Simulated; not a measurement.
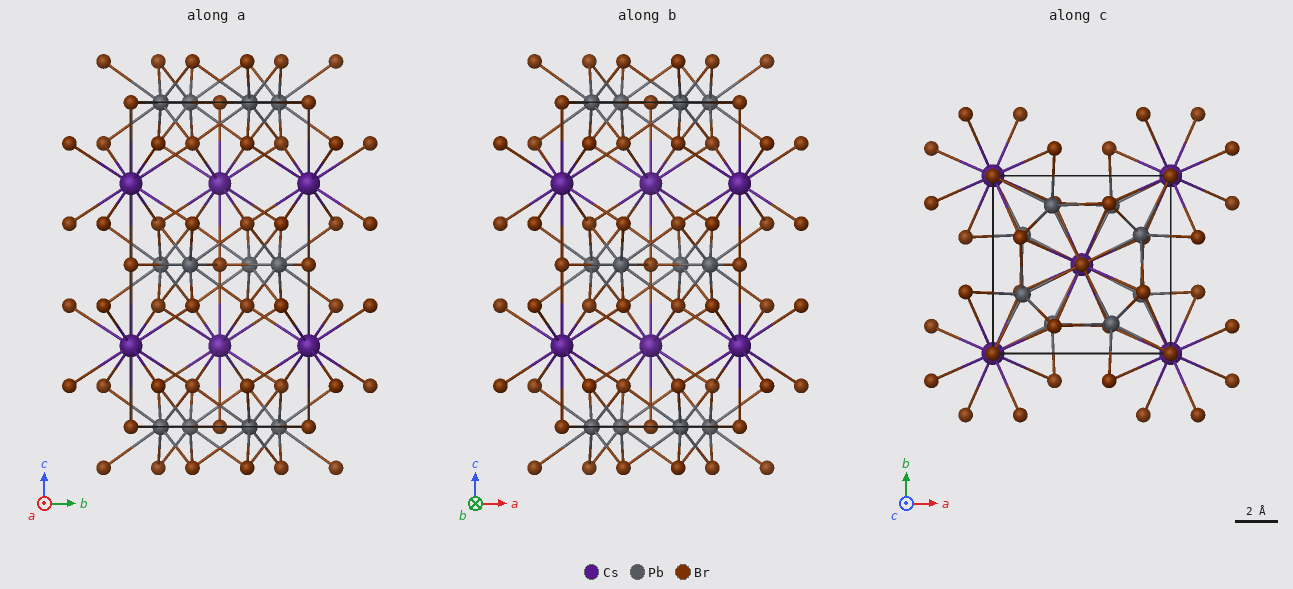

The crystal in a ball-and-stick representation, seen along the a axis, along the b axis and along the c axis. Atoms at the boundary of the conventional unit cell (the box) are drawn once for each face, edge or corner they touch. Some atoms of the next cells are drawn as well.

Unit-cell dimensions: a = 8.54 Å, b = 8.54 Å, c = 15.59 Å, α = 90.00°, β = 90.00°, γ = 90.00°.

Contacts drawn as bonds: Br–Cs up to 4.73 Å, Br–Pb up to 3.46 Å (cut-off distances).

The composition is CsPb2Br5.

### What kind of lattice is this?

Body-centred tetragonal.

### To which atoms is each Cs bonded?

Each Cs has ten Br at about 3.8 to 3.9 Å.

### Is the bonded network molecular, chain-like, layered or three-dimensional?

With all bonds counted the structure is a three-dimensional framework. Leaving out the bonds to Cs, what remains is Pb2Br5 layers parallel to (001).

It goes back to a structure listed in the Materials Project. Earlier steps of the study may have refined or changed the cell and positions. An electronic-structure calculation with the program was run on it.

The run behind this (16 atoms in its input) needed 3.4 min of wall time on one thread of Arm Neoverse V1. Command: `dft run input.yaml --threads 1 --pin off --max-ram 2560MiB --backend cpu --events-out ev --progress --plain --runs-dir out`. The host was shared, and the program was a development build.
